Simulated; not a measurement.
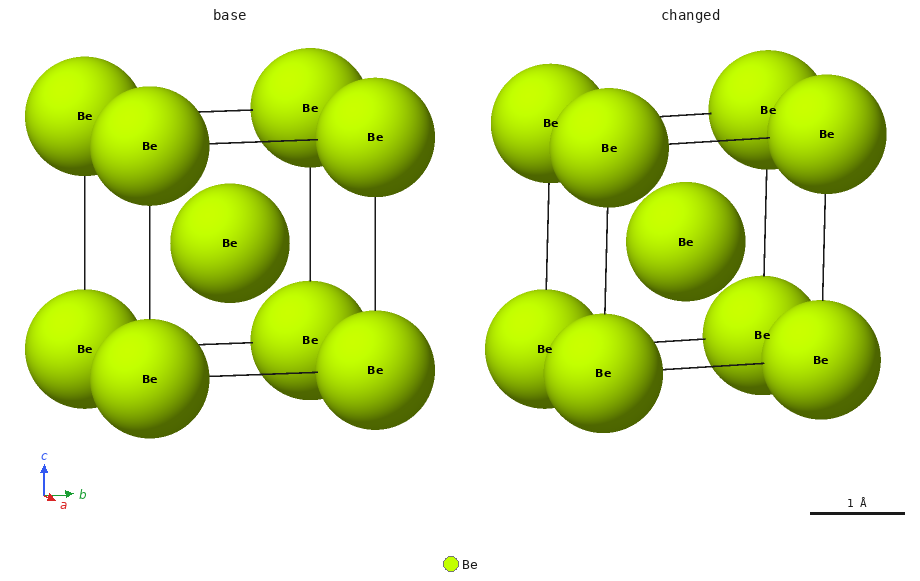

Left: a symmetric starting cell of Be. Right: the same structure after one change, at the same scale. A spheres-only model of the conventional cell (2 times the calculation's cell), seen slightly off an axis. Lengths and directions refer to the drawn axes.

Computed with DFT PBE, scalar-relativistic, plane waves, PAW. Set-up: plane-wave cutoff 420 eV; k-point mesh 21 × 21 × 21; occupations gaussian; smearing width 0.1 eV; no spin polarisation.

What was changed?

Answer. The cell is strained by −6.9 % along [1 1 −1] and −0.9 % across it (volume −8.5 %), the atoms keeping their fractional coordinates. No relaxation follows. The starting cell wasn't computed here and needn't be at equilibrium, so the pressure needn't be due to the change alone.

How do the computed properties respond?

Answer. Near-neighbour distances before and after: Be–Be 2.170 → 2.021 to 2.137 Å. The space group (tolerance 0.01 Å) goes from Im-3m (No. 229) to R-3m (No. 166). The pressure is 12.4 GPa (not all of it need come from the change, since the unchanged cell can be under pressure at this level too). The principal stresses (compression positive) are 35.5 GPa along [1 1 −1] and 0.9 GPa across it. All forces vanish by symmetry.

Time and hardware: the PBE single point behind this needed 9.9 s of wall time on one thread (processor not recorded). Command: `dft run input.yaml --threads 1 --pin off --max-ram 1331MiB --backend cpu --events-out ev --progress --plain --runs-dir out`. The program was a development build.
